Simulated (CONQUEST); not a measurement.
**Energy of YHSe along an even scaling of the cell**

System: YHSe (6 atoms in the cell).
Method: Kohn-Sham DFT of a periodic cell, PBE, PseudoDojo NC PBE, no spin polarisation (CONQUEST 1.3).

The 7 runs differ only in the geometry, by an even scaling of the cell at fixed fractional positions. The structure derives from a Materials Project entry.

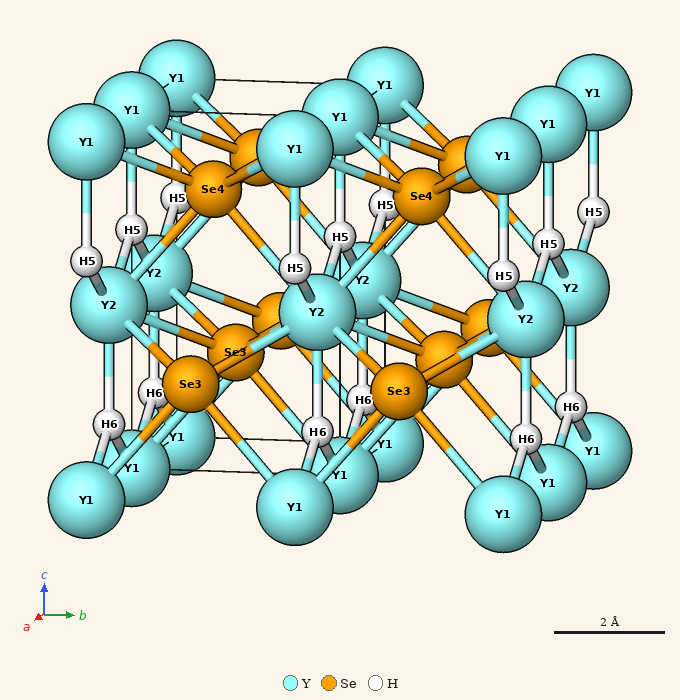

Figure 1. The structure of run 4 (ball-and-stick view of the cell of the calculation, repeated 2 × 2 × 1, seen slightly off an axis; atoms are numbered from 1 in the order of the input).

## Input of run 4
```
IO.Title YHSe
IO.Coordinates coords.dat
IO.FractionalAtomicCoords T
IO.Iprint 2
IO.Iprint_init 1
General.NumberOfSpecies 3
General.PseudopotentialType hamann
AtomMove.TypeOfRun static
AtomMove.FullStress T
Grid.PointsAlongX 36
Grid.PointsAlongY 40
Grid.PointsAlongZ 64
DM.SolutionMethod diagon
Diag.MPMesh T
Diag.GammaCentred T
Diag.MPMeshX 7
Diag.MPMeshY 7
Diag.MPMeshZ 4
Diag.kT 0.00183747
minE.SCTolerance 1e-6
SC.MaxIters 100
IO.AtomChargeOutput T
%block ChemicalSpeciesLabel
1 88.910 Y
2 78.960 Se
3 1.010 H
%endblock
```

Command:
```bash
Conquest
```

Lattice vectors (Å) and fractional positions of run 4:
```
   3.840931    0.000000    0.000000
   0.000000    3.915550    0.000000
   0.000000    0.000000    6.652688
Y   0.000000  0.000000  0.000000
Y   0.500000  0.000000  0.500000
Se  0.000000  0.500000  0.333333
Se  0.500000  0.500000  0.833333
H   0.000000  0.000000  0.666667
H   0.500000  0.000000  0.166667
```

Run 5 has the same physical settings and fractional positions; its lattice vectors (Å) are:
```
   3.866369    0.000000    0.000000
   0.000000    3.941481    0.000000
   0.000000    0.000000    6.696747
```

## Results, with one run withheld

| run | volume per atom (Å³) | free energy per atom, from the lowest run given (meV) | pressure (GPa) | gap on the mesh (eV) |
| --- | --- | --- | --- | --- |
| 1 | 15.675 | 22.86 | 6.98 | 1.62 |
| 2 | 16.008 | 11.01 | 4.45 | 1.61 |
| 3 | 16.342 | 3.72 | 2.68 | 1.61 |
| 4 | 16.675 | 0.00 | 0.97 | 1.60 |
| 5 | 17.009 | ? | ? | ? |
| 6 | 17.342 | 2.82 | −2.20 | 1.59 |
| 7 | 17.676 | 8.93 | −3.56 | 1.58 |

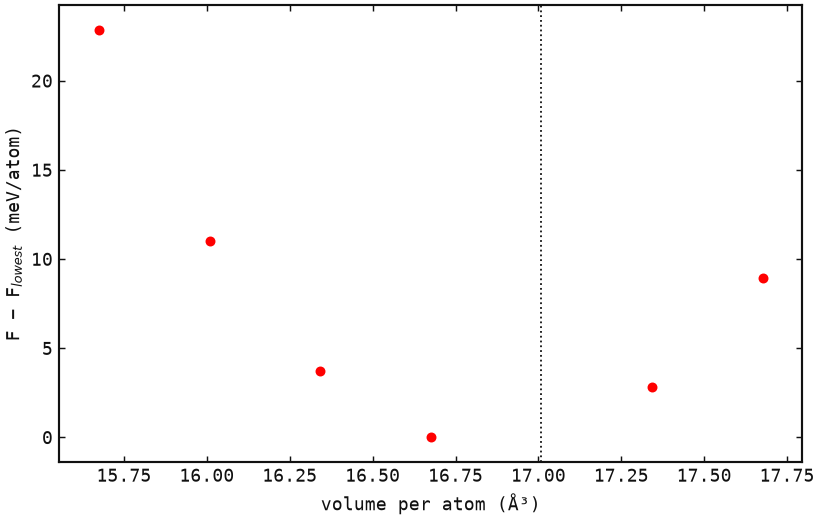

Figure 2. Free energy per atom of the runs given; the dotted line marks run 5.

Fit the runs given and predict run 5.

A cubic polynomial in V^(−2/3) (the Birch–Murnaghan form), fitted to the 6 runs given, misses them by at most 0.13 meV per atom. With x = V^(−2/3) − 0.15370 Å⁻², it reads F = 0.51786 + 1310.2 x + 4.1196e+05 x² − 6.5957e+05 x³ (meV per atom). At run 5 it gives −0.17 meV per atom, and the run itself gives −0.29. The slope of the fit gives a pressure −dF/dV of −0.72 GPa there, and the run prints −0.68 GPa. The fit has its minimum at 16.855 Å³ per atom, where V d²F/dV² gives 81.2 GPa. Cell shape and fractional positions are held, so this is the stiffness under even scaling; the relaxed bulk modulus wasn't computed. The gap on the mesh goes, without turning, from 1.62 eV in run 1 to 1.58 eV in run 7; run 5 has 1.59 eV. These are gaps of this functional on this mesh, which can miss the band edges; they aren't the measured gap.

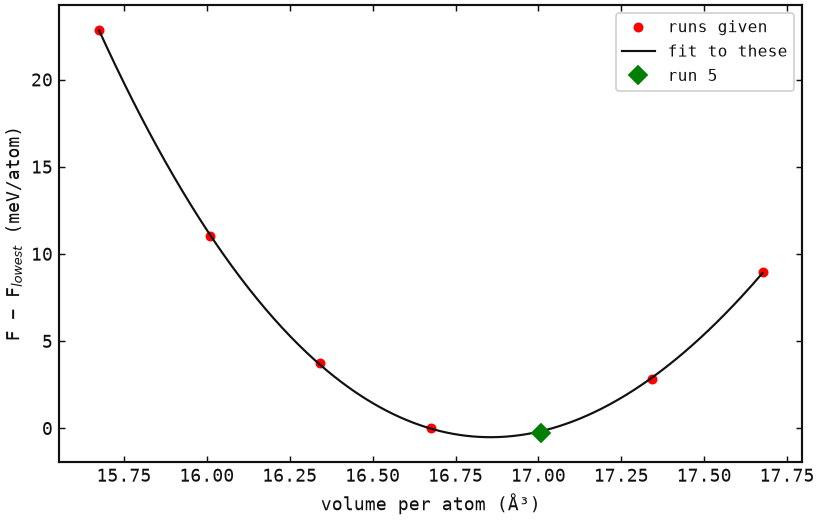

Figure 3. The fit and the withheld run.

## Some lines of the output (run 5)
```
[...]
      Using Fermi-Dirac smearing
          Free Energy (E-TS)               :      -325.553994655121357 Ha
          DFT Total Energy                 :      -325.475575835381164 Ha
          DFT Total Energy                 :      -325.509741794955289 Ha
          DFT Total Energy                 :      -325.510655565116735 Ha
          DFT Total Energy                 :      -325.510735861484477 Ha
          DFT Total Energy                 :      -325.510752320547340 Ha
          DFT Total Energy                 :      -325.510752379966220 Ha
          DFT Total Energy                 :      -325.510752440885540 Ha
      |* DFT total energy        =      -325.510752440885540 Ha
    force: Average pressure:     -0.67861696 GPa
```

Notes: With a small basis of atomic orbitals these values can differ much from converged plane-wave results.

Time and hardware: 7 timed runs behind this (PBE equation of state) took 2.4 to 2.9 min of wall time each (median 2.6 min), on one thread of Intel Xeon Platinum 8259CL (Skylake/Cascade Lake). The hosts were shared with other jobs.
